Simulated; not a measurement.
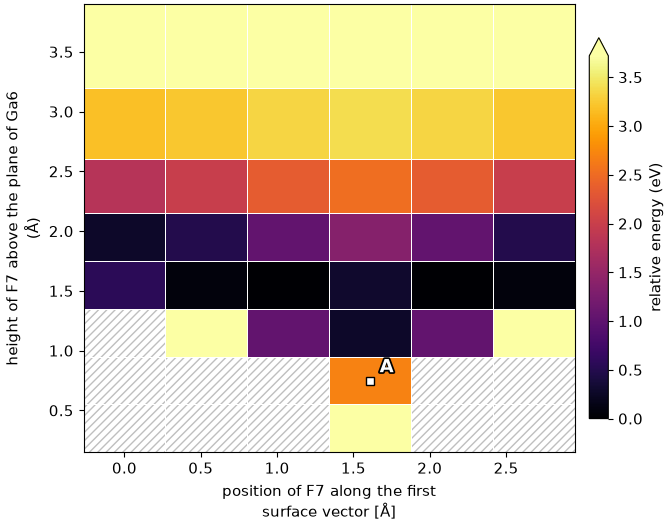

F on a GaN(100) slab cut from the F-43m phase, its upper half relaxed before the scan (6 atoms of substrate and one adsorbate in a 1 × 1 cell). F is moved along a line over the surface and along the normal, above a rigid substrate. The first coordinate is: position of F7 along the first surface vector, from above Ga6; the second: height of F7 above the plane of Ga6. The scan uses a 6 × 8 grid; 25 points were computed and 12 follow by symmetry. At 11 points there is no value (left out of the scan, as a rule where atoms come close). Points are written as (first, second). Energies are in eV, from the lowest grid point. Energies and slopes of some neighbouring points disagree (a jump in structure or state, or too coarse a mesh). Method: DFT PBE, scalar-relativistic, plane waves, PAW. Settings: cutoff 420 eV, k-mesh 8×8×1, gaussian smearing 0.05 eV, spin-polarised.

The picture shows one coloured cell a grid point, one colour for all values above the top of the scale, hatched blanks where no value was computed, the point A.

Which way does the force act at A, and how strong is it?

A, at (1.61 Å, 0.75 Å), is not a stationary point. The computed force is nearly zero along the first coordinate and 10 eV for each Å towards larger values of the second coordinate.

PAW datasets: the set soft_1.

The run behind this (7 atoms in its input) took 15 min on 2 threads of AMD EPYC 9R45 (Zen 5). Launch command: `dft run input.yaml --threads 2 --pin off --max-ram 6144MiB --backend cpu --events-out ev --progress --plain --runs-dir out`. The host was shared with other jobs. The program was a development build.
